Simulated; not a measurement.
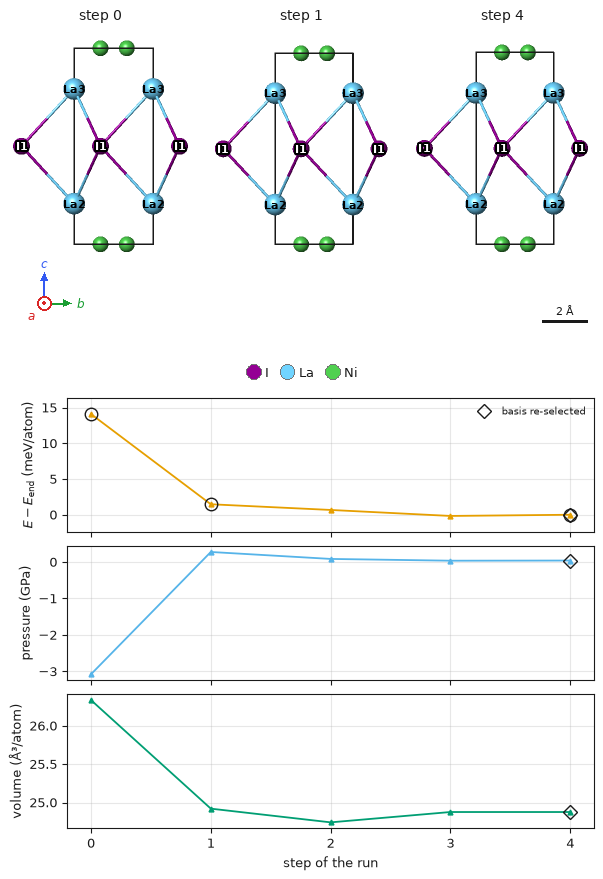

Frames of a relaxation of crystalline La2Ni2I (set up in P-6m2), marked on the history of the run. Style: ball-and-stick. Shown: the cell of the calculation, along the a axis.

Theory: DFT PBEsol, scalar-relativistic, plane waves, PAW. (plane-wave cutoff 420 eV; k-point mesh 9 × 9 × 4; occupations gaussian; smearing width 0.05 eV; no spin polarisation; cell and atoms relaxed; force threshold 0.005 eV/Å; at most 80 steps)

Question: What happens along the run?

Answer: Over 3 accepted moves (4 points after the start) the energy falls by 14.1 meV per atom. Largest force component: 0.079 eV/Å at the start, 0.0018 eV/Å at the end. Pressure: −3.08 GPa at the start and 0.04 GPa at the end. At 1 point the geometry stayed and the basis and grid were re-selected for the new cell (energy shift of 0.2 meV per atom at most each time). The largest moves relative to the cell, 0.028 Å, are those of La atoms. I and Ni stay in place. The drawn cell changes as follows: a = b 4.136 → 4.063 Å (−1.8 %), c 8.888 → 8.700 Å (−2.1 %); the volume changes by −5.5 %. Near-neighbour distances that change, for instance: I–La 3.529 → 3.439 Å, Ni–Ni 2.388 → 2.346 Å, La–Ni 3.018 → 2.978 Å. The space group stays P-6m2 (No. 187). Energy changes below include the shifts from bases selected anew. From step 0 to 1: volume −5.4 %, energy −12.6 meV per atom. From step 1 to 4: La atoms move most (0.02 Å), volume −0.2 %, energy −1.5 meV per atom.

Limits of the set-up: without a dispersion correction the spacing of layers or molecules that only dispersion holds together is unreliable; an element that often carries a moment was run without spin polarisation.

Run time: the PBEsol cell relaxation behind this (5 atoms in its input) needed 21 s on 8 threads of Arm Neoverse V2, with a peak memory of 0.7 GiB. Launch command: `dft run input.yaml --threads 8 --pin off --max-ram 14336MiB --backend cpu --events-out ev --progress --plain --runs-dir out`. The host was shared, and the program was a development build.
